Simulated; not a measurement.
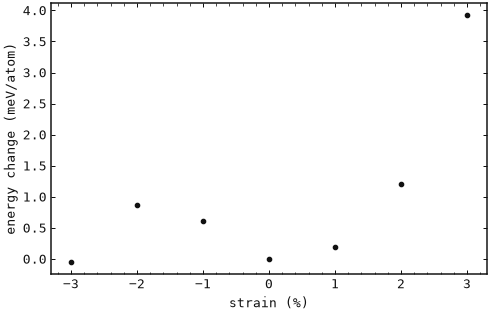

The figure shows the energy change against strain for Cu, space group I4/mmm (No. 139).

The given structure:
```xyz
2
Lattice="2.8902 0.0000 0.0000 0.0000 2.8902 0.0000 0.0000 0.0000 2.7200" Properties=species:S:1:pos:R:3 pbc="T T T"
Cu    0.0000    0.0000    0.0000
Cu    1.4451    1.4451    1.3600
```

How it was computed, with an electronic-structure code: energy, stress and cell of a relaxed crystal along a series of strains, atoms and what the cell freedom names relaxed within the symmetry; stress is positive in compression; plane waves with PAW datasets, Γ-centred k mesh; energies extrapolated to zero smearing. Level: PBEsol, no spin polarisation.

wave cutoff 420 eV; k mesh 18×18×20; occupations Gaussian; smearing width 0.1 eV; strain kind biaxial in the ab plane; cell freedom length and tilt of c free.

From this curve and the settings, what does the calculation give for the volume change, c/a and stress xx at the same points?

The volume change goes from 0.31 % at strain −3 % to 1.46 % at 3 %, not monotonically, with a low of −0.24 % at −1 %. The c/a falls from 1.0344 at strain −3 % to 0.8738 at 3 %. The stress xx goes from −0.85 GPa at strain −3 % to −2.78 GPa at 3 %, not monotonically, with a high of 0.51 GPa at −1 %, and changes sign near −2 % and 0 %.

```csv
strain (%),volume change (%),c/a,stress xx (GPa)
-3,0.31,1.0344,-0.85
-2,0.08,1.0007,-0.28
-1,-0.24,0.9676,0.51
0,0.00,0.9411,0.08
1,0.26,0.9158,-0.44
2,0.66,0.8927,-1.20
3,1.46,0.8738,-2.78
```

Keep in mind: stress is not monotonic along the series.

Wall-clock times with 2 atoms in the input: PBEsol single point, 11 s; PBEsol cell relaxation (6 runs), 70 s to 1.8 min each. They ran on one thread of Arm Neoverse V2. Launch command: `dft run input.yaml --threads 1 --pin off --max-ram 2560MiB --backend cpu --events-out ev --progress --plain --runs-dir out`. The times give a sense of scale, and aren't a controlled comparison. The hosts were shared, so the times are rough. The program was a development build.
